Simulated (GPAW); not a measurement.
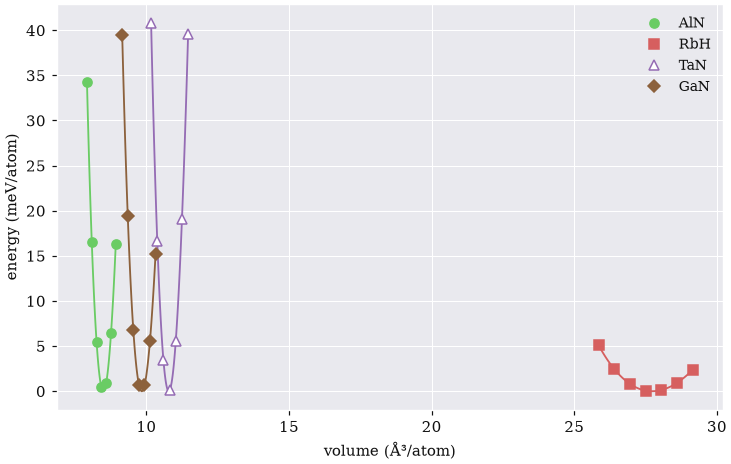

The plot gives the computed energy against volume, with one curve for each compound, for AlN, GaN, RbH and TaN (all in space group Fm-3m (No. 225)).

Computed with GPAW 26.7.0: PAW DFT in plane waves, on a grid or in atomic orbitals, no spin polarisation; energies at scaled volumes of the given cell, shape and fractions fixed, counted from the fit's minimum, third-order Birch-Murnaghan fit. Level: PBE.

occupations Fermi–Dirac; smearing width 0.05 eV; potentials GPAW PAW data sets (gpaw data 1.2.1).

Settings that differ: AlN: wave cutoff 800 eV, k mesh 11×11×11; RbH: wave cutoff 600 eV, k mesh 8×8×8; TaN: wave cutoff 800 eV, k mesh 10×10×10; GaN: wave cutoff 800 eV, k mesh 11×11×11.

Give the values behind the plot as a table.

AlN:
```csv
volume (Å³/atom),energy (meV/atom)
7.9161,34.28
8.0846,16.58
8.2530,5.44
8.4214,0.46
8.5898,0.85
8.7583,6.44
8.9267,16.34
```

RbH:
```csv
volume (Å³/atom),energy (meV/atom)
25.85,5.07
26.40,2.44
26.95,0.80
27.50,0.07
28.05,0.13
28.60,0.93
29.15,2.39
```

TaN:
```csv
volume (Å³/atom),energy (meV/atom)
10.16,40.85
10.38,16.59
10.60,3.44
10.81,0.12
11.03,5.57
11.25,19.06
11.46,39.61
```

GaN:
```csv
volume (Å³/atom),energy (meV/atom)
9.15,39.52
9.35,19.46
9.54,6.79
9.73,0.73
9.93,0.63
10.12,5.61
10.32,15.15
```

Run times: 4 timed runs behind this (PBE equation of state; inputs of 2 atoms) needed 66 s to 2.5 min of wall time each, on one thread of various Arm Neoverse and Intel Xeon processors. The hosts were shared, so the times are rough.
